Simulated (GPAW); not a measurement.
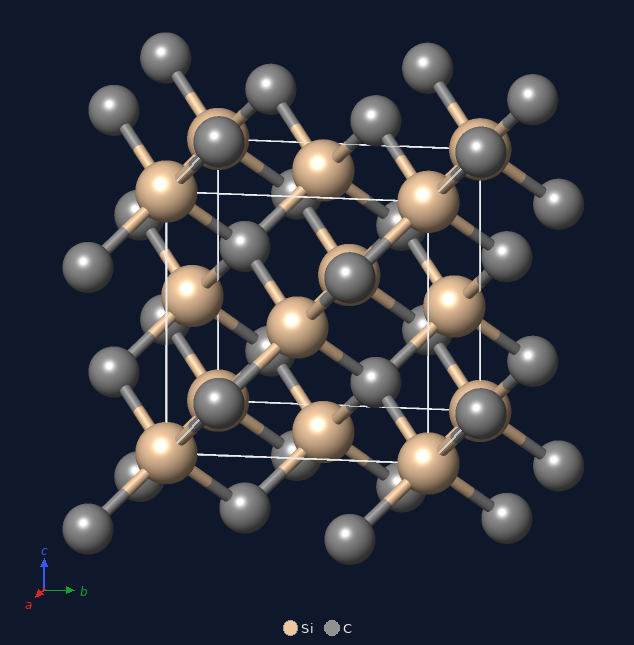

SiC, zinc blende type, space group F-43m (No. 216), a = 4.358 Å, b = 4.358 Å, c = 4.358 Å, α = 90.00°, β = 90.00°, γ = 90.00°. View slightly off an axis, drawn as a ball-and-stick model. The conventional unit cell is drawn as a box. Bonded atoms from the next cells complete the picture. This one geometry was run with six functionals. The cell is a structure as deposited in the Crystallography Open Database.

Alike in all runs: GPAW 26.7.0; potentials GPAW PAW data sets (gpaw-data 1.2.1); cutoff 800 eV; k mesh 10 × 10 × 10 on the run's cell of 2 atoms; occupations fermi-dirac, width 0.05 eV; no spin polarisation; no spin-orbit coupling. Eight further levels, run on potentials with other valence shells, are left out.

| level | pressure (GPa) | gap (eV) |
| --- | --- | --- |
| r2SCAN | 1.0 | 1.74 |
| M06-L | -3.6 | 1.45 |
| revTPSS | 1.5 | 1.21 |
| SCAN | 0.2 | 1.70 |
| MS2 | 0.8 | 1.67 |
| r4SCAN | ? | ? |

> What does r4SCAN give?

Pressure 1.2 GPa; gap 1.72 eV. That is between r2SCAN and revTPSS in pressure.

> Order the levels by the equilibrium volume that these pressures point to, smallest first.

M06-L (-3.6 GPa), SCAN (0.2 GPa), MS2 (0.8 GPa), r2SCAN (1.0 GPa), r4SCAN (1.2 GPa), revTPSS (1.5 GPa). A higher pressure at one volume points to a larger equilibrium volume, as long as the bulk moduli are alike; rows a few tenths of a GPa apart can't be told apart.

Gaps are the least found on the k-mesh or band path.

Caveat: rows whose functional differs from that of their potentials carry a shift in pressure and volume, which can reorder them.

Wall-clock times with 2 atoms in the input: r2SCAN band structure, 38 s; r4SCAN band structure, 86 s; revTPSS band structure, 88 s; M06-L band structure, 2 min; MS2 band structure, 2.1 min; SCAN band structure, 2.6 min. They ran on one thread of various Arm Neoverse and Intel Xeon processors. The times give a sense of scale, and aren't a controlled comparison. The hosts were shared, so the times are rough.
